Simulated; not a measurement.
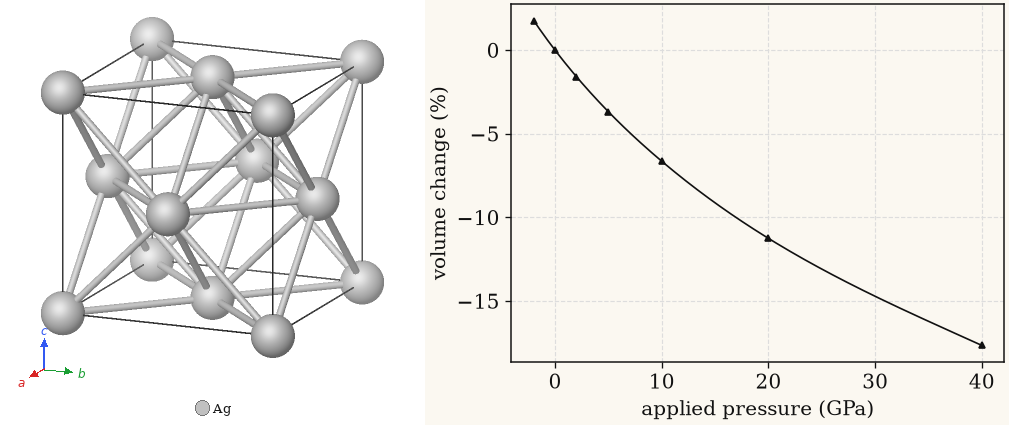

The figure shows the volume change against applied pressure for Ag, space group Fm-3m (No. 225). The conventional cell is drawn beside the plot.

Cell as given: a = 2.867 Å, b = 2.867 Å, c = 2.867 Å, α = 60.00°, β = 60.00°, γ = 60.00°; 1 atom.

Method: volume, enthalpy and cell of a crystal along a series of hydrostatic pressures at zero temperature, keeping its symmetry; changes are against the given cell; the k mesh follows the cell and the gap; plane waves with PAW datasets, Γ-centred k mesh. Level: PBEsol, no spin polarisation.

wave cutoff 420 eV; occupations Gaussian; k mesh at zero pressure 18×18×18; smearing width at zero pressure 0.1 eV.

Tabulate the plotted points.

```csv
applied pressure (GPa),volume change (%)
-2,1.77
0,0.00
2,-1.58
5,-3.68
10,-6.64
20,-11.25
40,-17.65
```

Time and hardware: 7 timed runs behind this took 6.6 to 7.5 s of wall time each (median 7.2 s), on one thread of Arm Neoverse V2 or Intel Xeon 6975P-C (Granite Rapids). Among them: PBEsol cell relaxation, 6.6 s. The hosts were shared, and the program was a development build.
